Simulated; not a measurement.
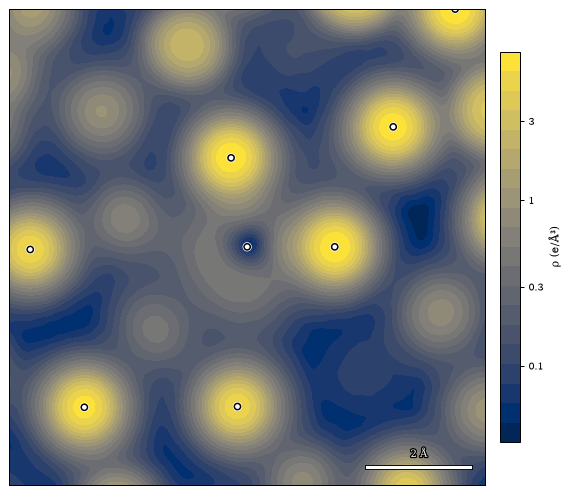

A point defect in ZrO2, in a 48-site supercell (relaxed): valence pseudo-density, on a plane through the defect site (centre) and two of its neighbours; periodic copies of the defect may show near the edges. Circles mark nuclei.

Host space group Pca2_1; k mesh 2×2×2, Gaussian smearing of 0.05 eV; spin-polarised. The whole host distorts in the relaxation (its database cell isn't a minimum at this level), so more than the defect changes. Periodic copies of the defect are only 8.9 Å apart, so its states may overlap. The defect started at one place with small seeded moments; other sites and spin states weren't tried.

The calculation used an electronic-structure code, DFT PBE, scalar-relativistic, plane waves, PAW.

Question: Which defect is it: interstitial Li, interstitial H or interstitial Si?

Answer: Interstitial Si: the cell holds an extra atom off the host sites. Counted by group (filled d shells left out), the cell holds 4 valence electrons more than the perfect one, and a moment of 2.0 μB.

Timing: 3 timed runs behind this (inputs of 48 to 49 atoms) needed 12 s to 11 min of wall time each, on 4 threads of Intel Xeon Platinum 8488C (Sapphire Rapids). The machines were shared with other jobs. The program was a development build.
